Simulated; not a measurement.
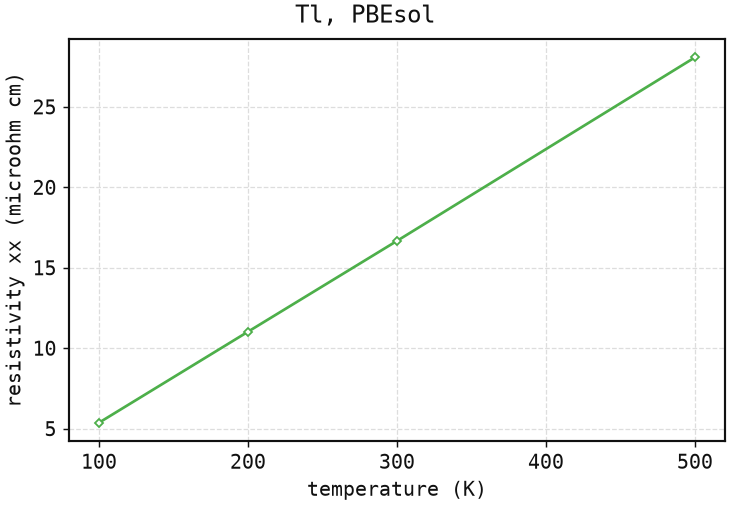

The plot gives the computed resistivity xx against temperature for Tl, space group P6_3/mmc (No. 194).

The given structure:
```xyz
2
Lattice="3.4625 0.0000 0.0000 -1.7312 2.9986 0.0000 0.0000 0.0000 5.5191" Properties=species:S:1:pos:R:3 pbc="T T T"
Tl    0.0000    1.9991    1.3798
Tl    1.7312    0.9995    4.1393
```

How it was computed, with an electronic-structure code: phonon-limited resistivity of a metal from the Boltzmann equation with electron-phonon coupling by linear response, and its product with the mean free path (xx yy zz), no spin-orbit coupling; plane waves with PAW datasets, Γ-centred k mesh. Level: PBEsol.

```tsv
setting	value
wave cutoff	420 eV
k mesh	15×15×8
occupations	Fermi–Dirac
smearing width	0.15 eV
pressure	0 GPa
phonon method	linear response
q mesh	3×3×2
fine mesh	20×20×12
```

The resistivity yy equals the resistivity xx.

From this curve and the settings, what does the calculation give for the resistivity zz at the same points?

The resistivity zz rises from 4.0 microohm cm at temperature 100 K to 21.0 microohm cm at 500 K.

```
temperature (K)  resistivity zz (microohm cm)
            100                           4.0
            200                           8.2
            300                          12.4
            500                          21.0
```

Limits of the calculation: fine mesh not converged; levels loosely converged; metal sensitive to the k mesh.

Cost: the PBEsol phonon run behind this took 8.9 min on 2 threads (processor not recorded). The program was a development build.
